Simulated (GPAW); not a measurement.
# AlN (Fm-3m) in GPAW: further runs, part 2 of 2

GPAW 26.7.0. Earlier steps stand in the parts before.

## 5. Electron localisation function, LDA (cell strained at random at fixed volume)

run.py reads:

```python
from ase import Atoms
from ase.dft.bandgap import bandgap
from ase.io import write
from ase.units import Bohr, GPa
from gpaw import GPAW, PW
from gpaw.elf import elf_from_dft_calculation

atoms = Atoms(['Al', 'N'],
              cell=[[-0.025359, 2.069613, 2.051819],
                    [2.018327, -0.017123, 2.043583],
                    [1.980378, 2.023428, 0.020827]],
              scaled_positions=[[0.5, 0.5, 0.5],
                                [0.0, 0.0, 0.0]],
              pbc=True)

calc = GPAW(mode=PW(800),
            xc='LDA',
            kpts={'size': (11, 11, 11), 'gamma': True},
            occupations={'name': 'improved-tetrahedron-method'},
            nbands=11,
            convergence={'density': 1e-05, 'energy': 1e-05},
            maxiter=150,
            txt='gpaw.txt')
atoms.calc = calc
energy = atoms.get_potential_energy()
forces = atoms.get_forces()
stress = atoms.get_stress()
calc.write('gs.gpw')
write('result.traj', atoms)
print(f'Energy: {energy:.6f} eV')
print('Forces (eV/A):')
print(forces.round(4))
print('Stress (GPa):', (stress / GPa).round(3))
print('Fermi level:', round(calc.get_fermi_level(), 4), 'eV')
print(f'Gap: {bandgap(calc)[0]:.4f} eV, direct: {bandgap(calc, direct=True)[0]:.4f} eV')

# fields on the real-space grid
write('density.cube', atoms, data=calc.get_pseudo_density() * Bohr**3)
write('potential.cube', atoms, data=calc.get_electrostatic_potential())
write('elf.cube', atoms, data=elf_from_dft_calculation(calc).data)
```

Potentials or basis: the program's PAW data sets (release 1.2.1) made for this functional, pw.

Command:

```sh
$ OMP_NUM_THREADS=1 python run.py
```

Run time: 74 s. Hardware: 1 thread of Arm Neoverse V2, shared host; peak memory 0.36 GiB.

It converged, with:

* Free energy: -16.1939 eV
* Pressure: -9.9 GPa
* Band gap on the k mesh: 3.92 eV, indirect (least direct gap 5.17 eV)

Stress tensor (GPa, compression positive):
```
 -6.97   9.52  -1.76
  9.52 -12.09  -4.14
 -1.76  -4.14 -10.49
```

Levels at points of the mesh, in eV from the valence-band top:
```tsv
k point	band 1	band 2	band 3	band 4	band 5	band 6	band 7
(0.00, 0.00, 0.00)	-17.52	-0.50	-0.29	0.00	5.17	11.20	11.66
```

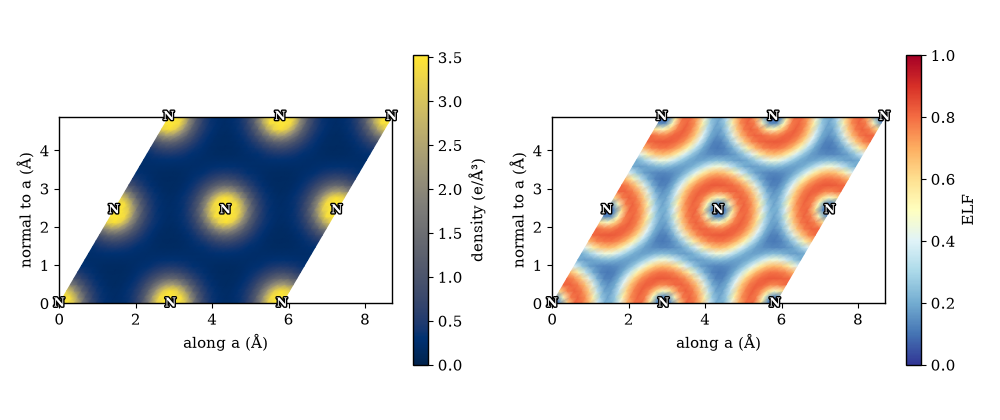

Density (left) and ELF (right) in the ac plane at y = 0.000 (fractional), which holds N. Only atoms in the plane are labelled. Both are smooth PAW fields of the valence electrons: close to the nuclei they are not physical.

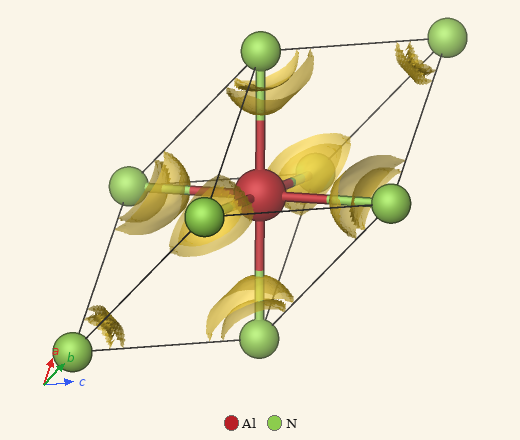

Surface of ELF = 0.80, just under the lower of the main maxima, in one cell; it is cut at the cell's faces.

The highest ELF values outside the cores: 0.86 in the shell around N, 0.7 Å from N.

Caveat: an odd mesh through Γ misses points on the zone boundary, where band edges often lie.

## 6. Single point, PBE

run.py reads:

```python
from ase.io import read
from gpaw import PW
from gpaw.dft import DFT

atoms = read('AlN.cif')

dft = DFT(atoms,
          mode=PW(800),
          xc='PBE',
          kpts={'size': (11, 11, 11), 'gamma': True},
          occupations={'name': 'fermi-dirac', 'width': 0.05},
          nbands=11,
          convergence={'density': 1e-05, 'energy': 1e-05},
          maxiter=150,
          txt='gpaw.txt')
print(f'Energy: {dft.calculate_energy():.6f} eV')
print('Forces (eV/A):')
print(dft.calculate_forces().round(4))
print('Stress (eV/A^3):', dft.calculate_stress().round(6))
dft.write_gpw_file('gs.gpw')
```

AlN.cif reads:

```cif
data_AlN
_cell_length_a 2.87724295
_cell_length_b 2.87724295
_cell_length_c 2.87724295
_cell_angle_alpha 60.00000000
_cell_angle_beta 60.00000000
_cell_angle_gamma 60.00000000
_space_group_name_H-M_alt 'P1'
_space_group_name_Hall 'P 1'
_space_group_IT_number 1
loop_
_space_group_symop_operation_xyz
'x,y,z'
loop_
_atom_site_label
_atom_site_type_symbol
_atom_site_symmetry_multiplicity
_atom_site_Wyckoff_symbol
_atom_site_fract_x
_atom_site_fract_y
_atom_site_fract_z
_atom_site_occupancy
Al1 Al 1 a 0.5000000000 0.5000000000 0.5000000000 1
N1 N 1 a 0.0000000000 0.0000000000 0.0000000000 1
```

Potentials or basis: GPAW PAW data sets (gpaw-data 1.2.1), pw.

Command:

```sh
$ OMP_NUM_THREADS=1 python run.py
```

It took 10 s on 1 thread of Arm Neoverse V1, shared host; peak memory 0.14 GiB.

It converged, with:

| Property | Result |
| --- | --- |
| Free energy | -14.5341 eV |
| Pressure | 1.3 GPa |
| Band gap on the k mesh | 4.56 eV, indirect (least direct gap 5.40 eV) |

Levels at points of the mesh, in eV from the valence-band top:
```
           k point  band 2  band 3  band 4  band 5  band 6  band 7
(0.00, 0.00, 0.00)    0.00    0.00    0.00    5.40   12.08   12.08
```

Caveat: an odd mesh through Γ misses points on the zone boundary, where band edges often lie.

## 7. For comparison

An earlier run on the cell as given: functional PBE; potentials or basis GPAW PAW data sets (gpaw-data 1.2.1); cutoff 800 eV; basis pw; k mesh 11 × 11 × 11; occupations fermi-dirac, width 0.05 eV; no spin polarisation.

* Pressure: 1.3 GPa
* Band gap on the k mesh: 4.56 eV, indirect (least direct gap 5.40 eV)

## 8. Overview

| task | level | potentials or basis | cell | smearing | gap on the mesh (eV) | pressure (GPa) |
| --- | --- | --- | --- | --- | --- | --- |
| single point | PBE | GPAW PAW data sets (gpaw-data 1.2.1), pw | as given | gaussian 0.05 eV | 4.56 | 1.3 |
| single point | RPBE | the program's PAW data sets (release 1.2.1) made for this functional, pw | as given | gaussian 0.1 eV | 4.68 | 6.0 |
| single point | PBE | GPAW PAW data sets (gpaw-data 1.2.1), pw | as given | gaussian 0.02 eV | 4.56 | 1.3 |
| electron localisation function | LDA | the program's PAW data sets (release 1.2.1) made for this functional, pw | cell strained at random at fixed volume | improved-tetrahedron-method | 3.92 | -9.9 |
| single point | PBE | GPAW PAW data sets (gpaw-data 1.2.1), pw | as given | fermi-dirac 0.05 eV | 4.56 | 1.3 |

Alike in all rows: no spin polarisation; k mesh 11 × 11 × 11; cutoff (eV) 800.

Caveats: an odd mesh through Γ misses points on the zone boundary, where band edges often lie.

Absolute energies hang on the potentials; compare differences alone.
